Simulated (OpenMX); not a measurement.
# Energy of Nb3Au along an even scaling of the cell

System: Nb3Au (Pm-3n, 8 atoms in the cell).
Method: Kohn-Sham DFT of a periodic cell, PBE, OpenMX 2013 PBE set, no spin polarisation (OpenMX 3.8.5).

The 7 runs differ only in the geometry, by an even scaling of the cell at fixed fractional positions. The structure derives from an entry of the Crystallography Open Database.

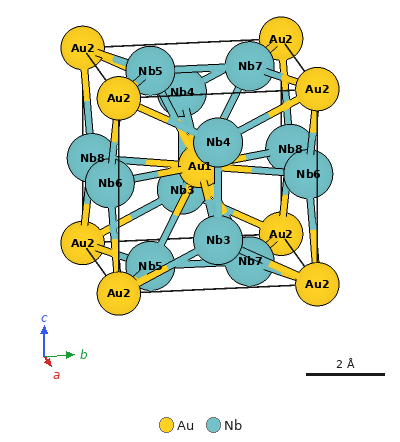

Figure 1. The structure of run 4 (ball-and-stick view of the cell of the calculation, seen slightly off an axis; atoms are numbered from 1 in the order of the input). An atom can appear more than once, as a periodic image.

### Input of run 4
```
System.CurrrentDirectory             ./
System.Name                          Nb3Au
DATA.PATH                            ./DFT_DATA13
level.of.stdout                      1
level.of.fileout                     0
Species.Number                       2
<Definition.of.Atomic.Species
  Au  Au7.0-s3p2d2           Au_PBE13
  Nb  Nb7.0-s3p2d1           Nb_PBE13
Definition.of.Atomic.Species>

Atoms.Number                         8
Atoms.SpeciesAndCoordinates.Unit     FRAC
<Atoms.SpeciesAndCoordinates
    1  Au    0.5000000000    0.5000000000    0.5000000000   8.500  8.500
    2  Au    0.0000000000    0.0000000000    0.0000000000   8.500  8.500
    3  Nb    0.0000000000    0.5000000000    0.2500000000   6.500  6.500
    4  Nb    0.0000000000    0.5000000000    0.7500000000   6.500  6.500
    5  Nb    0.5000000000    0.2500000000    0.0000000000   6.500  6.500
    6  Nb    0.7500000000    0.0000000000    0.5000000000   6.500  6.500
    7  Nb    0.5000000000    0.7500000000    0.0000000000   6.500  6.500
    8  Nb    0.2500000000    0.0000000000    0.5000000000   6.500  6.500
Atoms.SpeciesAndCoordinates>

Atoms.UnitVectors.Unit               Ang
<Atoms.UnitVectors
     5.2150000000    0.0000000000    0.0000000000
     0.0000000000    5.2150000000    0.0000000000
     0.0000000000    0.0000000000    5.2150000000
Atoms.UnitVectors>

scf.XcType                           GGA-PBE
scf.SpinPolarization                 off
scf.ElectronicTemperature            580.226
scf.energycutoff                     400.0
scf.maxIter                          100
scf.EigenvalueSolver                 band
scf.Kgrid                            5 5 5
scf.Mixing.Type                      rmm-diisk
scf.Init.Mixing.Weight               0.05
scf.Min.Mixing.Weight                0.001
scf.Max.Mixing.Weight                0.3
scf.Mixing.History                   25
scf.Mixing.StartPulay                8
scf.criterion                        1.0e-8
scf.stress.tensor                    on
MD.Type                              nomd
Band.dispersion                      on
Band.Nkpath                          6
<Band.kpath
   11   0.000000  0.000000  0.000000    0.000000  0.500000  0.000000  G X
   11   0.000000  0.500000  0.000000    0.500000  0.500000  0.000000  X M
   15   0.500000  0.500000  0.000000    0.000000  0.000000  0.000000  M G
   18   0.000000  0.000000  0.000000    0.500000  0.500000  0.500000  G R
   15   0.500000  0.500000  0.500000    0.000000  0.500000  0.000000  R X
   11   0.500000  0.500000  0.000000    0.500000  0.500000  0.500000  M R
Band.kpath>
```

Command:
```bash
openmx Nb3Au.dat -nt 1 > Nb3Au.std
```

Run 5 has the same physical settings and fractional positions; its lattice vectors (Å) are:
```
   5.249537    0.000000    0.000000
   0.000000    5.249537    0.000000
   0.000000    0.000000    5.249537
```

### Results, with one run withheld

| run | volume per atom (Å³) | free energy per atom, from the lowest run given (meV) |
| --- | --- | --- |
| 1 | 16.665 | 101.88 |
| 2 | 17.019 | 59.87 |
| 3 | 17.374 | 29.78 |
| 4 | 17.729 | 10.47 |
| 5 | 18.083 | ? |
| 6 | 18.438 | 0.00 |
| 7 | 18.792 | 7.10 |

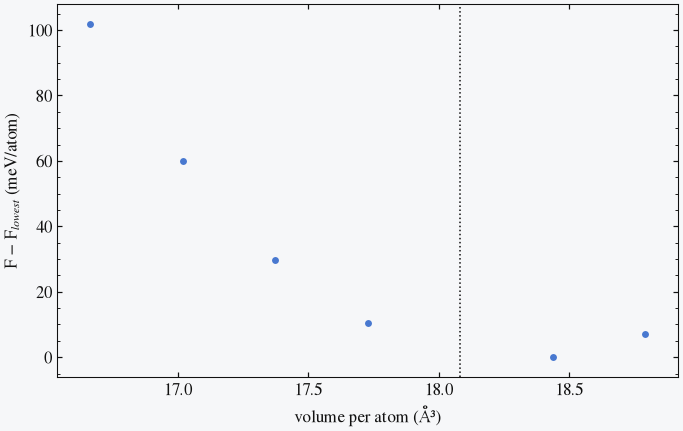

Figure 2. Free energy per atom of the runs given; the dotted line marks run 5.

What should run 5 give?

A cubic polynomial in V^(−2/3) (the Birch–Murnaghan form), fitted to the 6 runs given, misses them by at most 0.03 meV per atom. With x = V^(−2/3) − 0.14755 Å⁻², it reads F = 14.16 + 8416.6 x + 1.2012e+06 x² + 1.1713e+06 x³ (meV per atom). At run 5 it gives 0.87 meV per atom, and the run itself gives 0.84. The fit has its minimum at 18.295 Å³ per atom, where V d²F/dV² gives 192 GPa: the bulk modulus at this level, since symmetry fixes the shape and the positions.

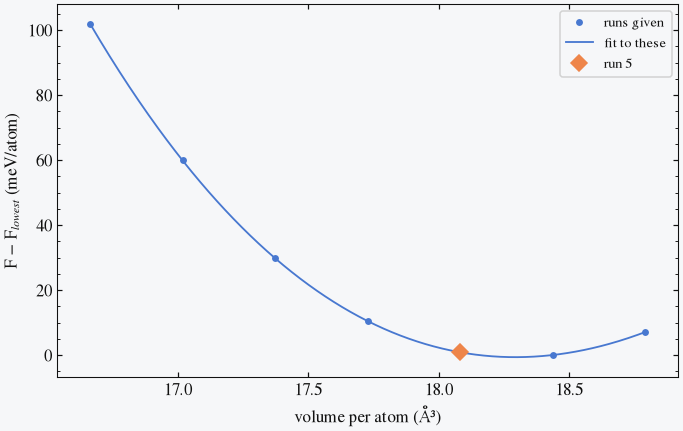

Figure 3. The fit and the withheld run.

### Some lines of the output (run 5)
```
[...]
  Cell_Volume =    976.246786624732 (Bohr^3)
        Total energy (Hartree) at MD = 1
   kloop=0
   kloop=1
   kloop=62
```

Notes: Spin–orbit coupling is left out, which matters for Au. With a small basis of atomic orbitals these values can differ much from converged plane-wave results.

Wall-clock times with 8 atoms in the input: PBE single point (6 runs), 4.3 to 5.5 min each; PBE band structure, 5.1 min. They ran on one thread of Arm Neoverse V1. This isn't a like-for-like benchmark. The hosts were shared with other jobs, which can slow a run.
